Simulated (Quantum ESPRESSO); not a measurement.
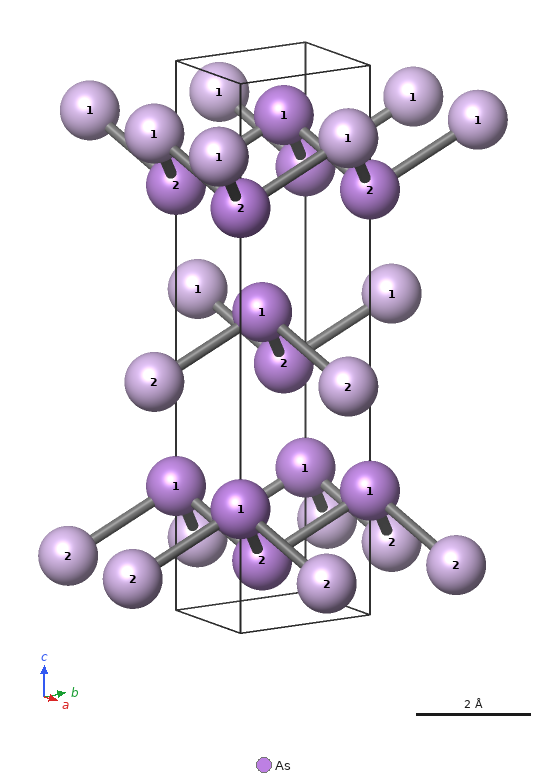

Fig. 1: The structure as given in the input (ball-and-stick view of the cell 3 times as large as that of the calculation, set on its symmetry axes, seen slightly off an axis; neighbours outside the cell are drawn fainter; atoms are numbered from 1 in the order of the input). An atom can appear more than once, as a periodic image. Near neighbours in the periodic cell (some may lie outside the picture): As has 3 As at 2.33 Å.

Projected density-of-states run of As (part 1 of 2)

- system: As (R-3m, 2 atoms in the cell)
- method: Kohn-Sham DFT of a periodic cell, HCTH, SSSP 1.3 efficiency PBE, no spin polarisation (Quantum ESPRESSO 7.5)

The structure derives from an entry of the Crystallography Open Database. The geometry was changed: volume scaled by 0.8.

## Output
```
This program is part of the open-source Quantum ESPRESSO suite
     for quantum simulation of materials; please cite
         "P. Giannozzi et al., J. Phys.:Condens. Matter 21 395502 (2009);
         "P. Giannozzi et al., J. Phys.:Condens. Matter 29 465901 (2017);
         "P. Giannozzi et al., J. Chem. Phys. 152 154105 (2020);
          URL
     in publications or presentations arising from this work. More details at

     IMPORTANT: XC functional enforced from input :
     Exchange-correlation= XC-000I-000I-162L-000I-000I-000I
                           (   0   0   0 162   0   0   0)
     Any further DFT definition will be discarded
     Please, verify this is what you really want

     Message from routine setup:
     using ibrav=0 with symmetry is DISCOURAGED, use correct ibrav instead

     G-vector sticks info
     --------------------
     sticks:   dense  smooth     PW     G-vecs:    dense   smooth      PW
     Sum        1501     745    237                36143    12809    2333

     Using Slab Decomposition

     bravais-lattice index     =            0
     lattice parameter (alat)  =       7.2469  a.u.
     unit-cell volume          =     232.4719 (a.u.)^3
     number of atoms/cell      =            2
     number of atomic types    =            1
     number of electrons       =        10.00
     number of Kohn-Sham states=           10
     kinetic-energy cutoff     =      55.0000  Ry
     charge density cutoff     =     440.0000  Ry
     scf convergence threshold =      4.0E-10
     mixing beta               =       0.5000
     number of iterations used =            8  plain     mixing
     Exchange-correlation= XC-000I-000I-162L-000I-000I-000I
                           (   0   0   0 162   0   0   0)

     celldm(1)=   7.246874  celldm(2)=   0.000000  celldm(3)=   0.000000
     celldm(4)=   0.000000  celldm(5)=   0.000000  celldm(6)=   0.000000

     crystal axes: (cart. coord. in units of alat)
               a(1) = (   0.455289   0.262861   0.850656 )
               a(2) = (  -0.455289   0.262861   0.850656 )
               a(3) = (   0.000000  -0.525722   0.850656 )

     reciprocal axes: (cart. coord. in units 2 pi/alat)
               b(1) = (  1.098205  0.634049  0.391854 )
               b(2) = ( -1.098205  0.634049  0.391854 )
               b(3) = ( -0.000000 -1.268098  0.391854 )

     PseudoPot. # 1 for As read from file:
     As.pbe-n-rrkjus_psl.0.2.UPF
     Pseudo is Ultrasoft + core correction, Zval =  5.0
     Generated using "atomic" code by A. Dal Corso  v.5.0.99 svn rev. 10869
     Using radial grid of 1209 points,  4 beta functions with:
                l(1) =   0
                l(2) =   0
                l(3) =   1
                l(4) =   1
     Q(r) pseudized with 0 coefficients

     atomic species   valence    mass     pseudopotential
     As                5.00    74.92160     As( 1.00)

     12 Sym. Ops., with inversion, found

   Cartesian axes

     site n.     atom                  positions (alat units)
         1        As     tau(   1) = (   0.0000000   0.0000000   0.5767451  )
         2        As     tau(   2) = (   0.0000000  -0.0000000   1.9752244  )

     number of k points=    85  Fermi-Dirac smearing, width (Ry)=  0.0073
                       cart. coord. in units 2pi/alat
        k(    1) = (   0.0000000   0.0000000   0.0000000), wk =   0.0027435
        k(    2) = (  -0.0000000  -0.1408997   0.0435394), wk =   0.0164609
        k(    3) = (  -0.0000000  -0.2817995   0.0870787), wk =   0.0164609
        k(    4) = (  -0.0000000  -0.4226992   0.1306181), wk =   0.0164609
        k(    5) = (  -0.0000000  -0.5635989   0.1741574), wk =   0.0164609
        k(    6) = (  -0.1220227  -0.0704499   0.0870787), wk =   0.0164609
        k(    7) = (  -0.1220227  -0.2113496   0.1306181), wk =   0.0329218
        k(    8) = (  -0.1220227  -0.3522493   0.1741574), wk =   0.0329218
        k(    9) = (  -0.1220227  -0.4931491   0.2176968), wk =   0.0329218
        k(   10) = (  -0.1220227   0.6340488  -0.1306181), wk =   0.0329218
        k(   11) = (  -0.1220227   0.4931491  -0.0870787), wk =   0.0329218
        k(   12) = (  -0.1220227   0.3522493  -0.0435394), wk =   0.0329218
        k(   13) = (  -0.1220227   0.2113496   0.0000000), wk =   0.0164609
        k(   14) = (  -0.2440455  -0.1408997   0.1741574), wk =   0.0164609
        k(   15) = (  -0.2440455  -0.2817995   0.2176968), wk =   0.0329218
        k(   16) = (  -0.2440455  -0.4226992   0.2612361), wk =   0.0329218
        k(   17) = (  -0.2440455   0.7044986  -0.0870787), wk =   0.0329218
        k(   18) = (  -0.2440455   0.5635989  -0.0435394), wk =   0.0329218
        k(   19) = (  -0.2440455   0.4226992   0.0000000), wk =   0.0164609
        k(   20) = (  -0.3660682  -0.2113496   0.2612361), wk =   0.0164609
        k(   21) = (  -0.3660682  -0.3522493   0.3047755), wk =   0.0329218
        k(   22) = (  -0.3660682   0.7749485  -0.0435394), wk =   0.0329218
        k(   23) = (  -0.3660682   0.6340488   0.0000000), wk =   0.0164609
        k(   24) = (  -0.4880910  -0.2817995   0.3483149), wk =   0.0164609
        k(   25) = (  -0.4880910   0.8453984   0.0000000), wk =   0.0164609
        k(   26) = (  -0.0000000  -0.0000000   0.1306181), wk =   0.0054870
        k(   27) = (  -0.0000000  -0.1408997   0.1741574), wk =   0.0164609
        k(   28) = (  -0.0000000  -0.2817995   0.2176968), wk =   0.0164609
        k(   29) = (  -0.0000000  -0.4226992   0.2612361), wk =   0.0164609
        k(   30) = (   0.0000000   0.7044986  -0.0870787), wk =   0.0164609
        k(   31) = (  -0.0000000   0.5635989  -0.0435394), wk =   0.0164609
        k(   32) = (  -0.0000000   0.4226992   0.0000000), wk =   0.0164609
        k(   33) = (  -0.0000000   0.2817995   0.0435394), wk =   0.0164609
        k(   34) = (  -0.1220227  -0.0704499   0.2176968), wk =   0.0164609
        k(   35) = (  -0.1220227  -0.2113496   0.2612361), wk =   0.0329218
        k(   36) = (  -0.1220227  -0.3522493   0.3047755), wk =   0.0329218
        k(   37) = (  -0.1220227   0.7749485  -0.0435394), wk =   0.0329218
        k(   38) = (  -0.1220227   0.6340488   0.0000000), wk =   0.0329218
        k(   39) = (  -0.1220227   0.4931491   0.0435394), wk =   0.0329218
        k(   40) = (  -0.1220227   0.3522493   0.0870787), wk =   0.0329218
        k(   41) = (  -0.2440455  -0.1408997   0.3047755), wk =   0.0164609
        k(   42) = (  -0.2440455  -0.2817995   0.3483149), wk =   0.0329218
        k(   43) = (  -0.2440455   0.8453984   0.0000000), wk =   0.0329218
        k(   44) = (  -0.2440455   0.7044986   0.0435394), wk =   0.0329218
        k(   45) = (  -0.2440455   0.5635989   0.0870787), wk =   0.0329218
        k(   46) = (  -0.2440455   0.4226992   0.1306181), wk =   0.0329218
        k(   47) = (  -0.3660682  -0.2113496   0.3918542), wk =   0.0164609
        k(   48) = (  -0.3660682   0.9158482   0.0435394), wk =   0.0329218
        k(   49) = (  -0.3660682   0.7749485   0.0870787), wk =   0.0329218
        k(   50) = (  -0.3660682   0.6340488   0.1306181), wk =   0.0329218
        k(   51) = (  -0.3660682   0.4931491   0.1741574), wk =   0.0329218
        k(   52) = (   0.6101137   0.3522493  -0.3047755), wk =   0.0164609
        k(   53) = (   0.6101137   0.2113496  -0.2612361), wk =   0.0329218
        k(   54) = (   0.6101137   0.0704499  -0.2176968), wk =   0.0329218
        k(   55) = (   0.4880910   0.2817995  -0.2176968), wk =   0.0164609
        k(   56) = (   0.4880910   0.1408997  -0.1741574), wk =   0.0329218
        k(   57) = (   0.3660682   0.2113496  -0.1306181), wk =   0.0164609
        k(   58) = (  -0.0000000  -0.0000000   0.2612361), wk =   0.0054870
        k(   59) = (  -0.0000000  -0.1408997   0.3047755), wk =   0.0164609
        k(   60) = (  -0.0000000  -0.2817995   0.3483149), wk =   0.0164609
        k(   61) = (  -0.0000000   0.8453984   0.0000000), wk =   0.0164609
        k(   62) = (  -0.0000000   0.7044986   0.0435394), wk =   0.0164609
        k(   63) = (  -0.0000000   0.5635989   0.0870787), wk =   0.0164609
        k(   64) = (  -0.1220227  -0.0704499   0.3483149), wk =   0.0164609
        k(   65) = (  -0.1220227  -0.2113496   0.3918542), wk =   0.0329218
        k(   66) = (  -0.1220227   0.9158482   0.0435394), wk =   0.0329218
        k(   67) = (  -0.1220227   0.7749485   0.0870787), wk =   0.0329218
        k(   68) = (  -0.1220227   0.6340488   0.1306181), wk =   0.0329218
        k(   69) = (  -0.2440455  -0.1408997   0.4353936), wk =   0.0164609
        k(   70) = (  -0.2440455   0.9862981   0.0870787), wk =   0.0329218
        k(   71) = (  -0.2440455   0.8453984   0.1306181), wk =   0.0329218
        k(   72) = (  -0.2440455   0.7044986   0.1741574), wk =   0.0329218
        k(   73) = (   0.7321365   0.4226992  -0.2612361), wk =   0.0164609
        k(   74) = (   0.7321365   0.2817995  -0.2176968), wk =   0.0329218
        k(   75) = (   0.6101137   0.3522493  -0.1741574), wk =   0.0164609
        k(   76) = (  -0.0000000  -0.0000000   0.3918542), wk =   0.0054870
        k(   77) = (  -0.0000000  -0.1408997   0.4353936), wk =   0.0164609
        k(   78) = (   0.0000000   0.9862981   0.0870787), wk =   0.0164609
        k(   79) = (   0.0000000   0.8453984   0.1306181), wk =   0.0164609
        k(   80) = (  -0.1220227  -0.0704499   0.4789329), wk =   0.0164609
        k(   81) = (  -0.1220227   1.0567480   0.1306181), wk =   0.0329218
        k(   82) = (  -0.1220227   0.9158482   0.1741574), wk =   0.0329218
        k(   83) = (   0.8541592   0.4931491  -0.2176968), wk =   0.0164609
        k(   84) = (  -0.0000000  -0.0000000   0.5224723), wk =   0.0054870
        k(   85) = (   0.0000000   1.1271978   0.1741574), wk =   0.0164609

     Dense  grid:    36143 G-vectors     FFT dimensions: (  50,  50,  50)

     Smooth grid:    12809 G-vectors     FFT dimensions: (  36,  36,  36)

     WARNING: libxc functional with ID  162 depends
      on external parameters: check the user_guide of
      QE if you need to modify them or to check their
      default values.

     Initial potential from superposition of free atoms

     starting charge       9.9995, renormalised to      10.0000
     Starting wfcs are    8 randomized atomic wfcs +    2 random wfcs

     Self-consistent Calculation

     iteration #  1     ecut=    55.00 Ry     beta= 0.50
     Davidson diagonalization with overlap
     ethr =  1.00E-02,  avg # of iterations =  5.4

     Threshold (ethr) on eigenvalues was too large:
     Diagonalizing with lowered threshold

     Davidson diagonalization with overlap
     ethr =  2.35E-04,  avg # of iterations =  2.2

     total energy              =     -36.67604380 Ry
     estimated scf accuracy    <       0.02327128 Ry

     iteration #  2     ecut=    55.00 Ry     beta= 0.50
     Davidson diagonalization with overlap
     ethr =  2.33E-04,  avg # of iterations =  1.0

     total energy              =     -36.67636815 Ry
     estimated scf accuracy    <       0.00487944 Ry

     iteration #  3     ecut=    55.00 Ry     beta= 0.50
     Davidson diagonalization with overlap
     ethr =  4.88E-05,  avg # of iterations =  1.2

     total energy              =     -36.67661604 Ry
     estimated scf accuracy    <       0.00005650 Ry

     iteration #  4     ecut=    55.00 Ry     beta= 0.50
     Davidson diagonalization with overlap
     ethr =  5.65E-07,  avg # of iterations =  4.1

     total energy              =     -36.67662682 Ry
     estimated scf accuracy    <       0.00000308 Ry

     iteration #  5     ecut=    55.00 Ry     beta= 0.50
     Davidson diagonalization with overlap
     ethr =  3.08E-08,  avg # of iterations =  2.0

     total energy              =     -36.67662731 Ry
     estimated scf accuracy    <       0.00000059 Ry

     iteration #  6     ecut=    55.00 Ry     beta= 0.50
     Davidson diagonalization with overlap
     ethr =  5.92E-09,  avg # of iterations =  1.6

     total energy              =     -36.67662741 Ry
     estimated scf accuracy    <       0.00000002 Ry

     iteration #  7     ecut=    55.00 Ry     beta= 0.50
     Davidson diagonalization with overlap
     ethr =  1.88E-10,  avg # of iterations =  2.0

     total energy              =     -36.67662742 Ry
     estimated scf accuracy    <          6.0E-10 Ry

     iteration #  8     ecut=    55.00 Ry     beta= 0.50
     Davidson diagonalization with overlap
     ethr =  6.03E-12,  avg # of iterations =  2.0

     End of self-consistent calculation

          k = 0.0000 0.0000 0.0000 (  1617 PWs)   bands (ev):

    -6.4395   6.1306   7.6372   8.3190   8.3190  12.6364  14.1689  14.1689
    18.0158  18.0158

          k =-0.0000-0.1409 0.0435 (  1607 PWs)   bands (ev):

    -6.2370   5.0409   7.6397   8.1393   8.5118  13.1116  14.0154  14.0774
    16.8740  17.6566

          k =-0.0000-0.2818 0.0871 (  1600 PWs)   bands (ev):

    -5.6340   2.9580   7.3522   7.7557   9.1988  12.6407  13.3976  13.4559
    17.2028  17.6203

          k =-0.0000-0.4227 0.1306 (  1602 PWs)   bands (ev):

    -4.6502   0.7576   7.2849   7.4036   9.8204  11.8106  12.0291  12.6866
    18.0695  19.7834

          k =-0.0000-0.5636 0.1742 (  1596 PWs)   bands (ev):

    -3.3960  -1.1531   7.2072   7.3597  10.3758  11.0406  11.1601  12.2331
    19.7128  21.8828

          k =-0.1220-0.0704 0.0871 (  1605 PWs)   bands (ev):

    -6.1928   4.8514   7.2126   7.8363   9.3678  13.0042  13.2186  14.7104
    16.8276  18.3962

          k =-0.1220-0.2113 0.1306 (  1605 PWs)   bands (ev):

    -5.7478   3.5208   6.5871   7.3829   9.8326  12.3921  13.7358  14.6874
    16.2298  18.2695

          k =-0.1220-0.3522 0.1742 (  1600 PWs)   bands (ev):

    -4.9147   1.5715   6.3235   6.8812   9.6299  12.3872  13.6260  13.8214
    16.7233  19.2326

          k =-0.1220-0.4931 0.2177 (  1600 PWs)   bands (ev):

    -3.7425  -0.4046   6.1543   6.7926   9.3368  12.3149  12.3370  13.6683
    18.9764  20.5508

          k =-0.1220 0.6340-0.1306 (  1596 PWs)   bands (ev):

    -2.8780  -1.5145   5.9501   7.2372   9.2755  11.4754  12.0310  13.8569
    19.6977  21.8273

          k =-0.1220 0.4931-0.0871 (  1606 PWs)   bands (ev):

    -4.0178  -0.0063   5.9841   7.7914   9.3119  11.3106  11.9372  14.1381
    18.1030  19.7795

          k =-0.1220 0.3522-0.0435 (  1606 PWs)   bands (ev):

    -5.1279   2.0077   6.3472   8.1691   9.0323  11.9314  12.4614  14.3245
    16.6856  18.5713

          k =-0.1220 0.2113 0.0000 (  1612 PWs)   bands (ev):

    -5.8791   3.9104   7.0886   8.2339   8.5273  12.9525  13.4688  14.1158
    16.0614  18.0462

          k =-0.2440-0.1409 0.1742 (  1606 PWs)   bands (ev):

    -5.4680   3.2837   5.8317   6.9031   8.9763  12.5882  13.7709  15.7726
    17.2897  19.4914

          k =-0.2440-0.2818 0.2177 (  1606 PWs)   bands (ev):

    -4.8050   2.1109   5.2899   6.3058   8.1095  13.2130  14.7583  15.5789
    16.5529  20.8249

          k =-0.2440-0.4227 0.2612 (  1605 PWs)   bands (ev):

    -3.7914   0.4432   4.7230   6.0900   7.7459  14.2239  14.7538  15.1867
    16.4762  21.7924

          k =-0.2440 0.7045-0.0871 (  1600 PWs)   bands (ev):

    -2.5828  -1.1658   4.2535   6.5458   7.7608  13.1487  14.0280  16.1112
    18.2516  20.6977

          k =-0.2440 0.5636-0.0435 (  1609 PWs)   bands (ev):

    -3.0473  -0.7087   4.2467   7.3894   8.0888  12.2935  13.0197  16.1826
    18.5569  20.5323

          k =-0.2440 0.4227 0.0000 (  1602 PWs)   bands (ev):

    -4.2451   0.7652   4.9189   8.3159   8.5143  11.7337  12.3178  15.7635
    16.7015  20.0155

          k =-0.3661-0.2113 0.2612 (  1606 PWs)   bands (ev):

    -4.3347   1.8178   4.6379   6.1022   6.8072  12.1692  16.5074  16.8419
    18.3139  21.1014

          k =-0.3661-0.3522 0.3048 (  1601 PWs)   bands (ev):

    -3.5465   0.8255   3.9917   5.7022   6.4812  12.7966  16.4988  17.5821
    17.9298  23.2683

          k =-0.3661 0.7749-0.0435 (  1606 PWs)   bands (ev):

    -2.5428  -0.4490   3.2508   5.9772   6.5654  14.6398  15.4219  16.2040
    18.6211  21.7468

          k =-0.3661 0.6340 0.0000 (  1606 PWs)   bands (ev):

    -1.8167  -1.5204   3.2439   6.7007   7.0148  13.9771  14.2216  17.8894
    18.1999  19.4710

          k =-0.4881-0.2818 0.3483 (  1604 PWs)   bands (ev):

    -3.1014   0.4386   3.9464   5.6370   5.6650  11.7673  17.6490  19.0872
    19.6218  22.2282

          k =-0.4881 0.8454 0.0000 (  1612 PWs)   bands (ev):

    -2.6889  -0.0104   3.4355   5.6352   5.8467  12.5997  17.0930  17.9573
    20.0435  23.4097

          k =-0.0000-0.0000 0.1306 (  1599 PWs)   bands (ev):

    -6.3059   4.5358   8.3277   8.3277   9.0925  12.7239  13.7665  13.7665
    18.0879  18.0879

          k =-0.0000-0.1409 0.1742 (  1606 PWs)   bands (ev):

    -6.0172   3.6710   6.8694   8.4210  10.2737  12.6860  13.0262  14.3634
    17.6586  17.6624

          k =-0.0000-0.2818 0.2177 (  1605 PWs)   bands (ev):

    -5.3348   2.2243   5.7480   8.0365  11.0470  11.7242  12.5859  15.0663
    17.2107  18.4546

          k =-0.0000-0.4227 0.2612 (  1599 PWs)   bands (ev):

    -4.2881   0.3181   5.5912   7.4866  10.5987  11.5333  12.3916  13.8732
    19.4049  20.3816

          k = 0.0000 0.7045-0.0871 (  1590 PWs)   bands (ev):

    -3.0886  -1.3359   6.0477   7.0462   9.6586  11.9017  12.5261  12.7618
    19.2649  22.3200

          k =-0.0000 0.5636-0.0435 (  1596 PWs)   bands (ev):

    -3.5824  -0.6901   6.8471   6.9035   8.8433  11.9611  12.4017  13.0345
    17.4575  23.1533

          k =-0.0000 0.4227 0.0000 (  1601 PWs)   bands (ev):

    -4.7848   1.2852   6.9352   7.9613   8.0446  11.7986  12.7703  13.8754
    16.7576  20.3349

          k =-0.0000 0.2818 0.0435 (  1611 PWs)   bands (ev):
```

The Quantum ESPRESSO run behind this (2 atoms in its input) took 42 s of wall time on one thread of Intel Xeon at 2.8 GHz (Skylake/Cascade Lake). The host was shared with other jobs, which can slow a run.
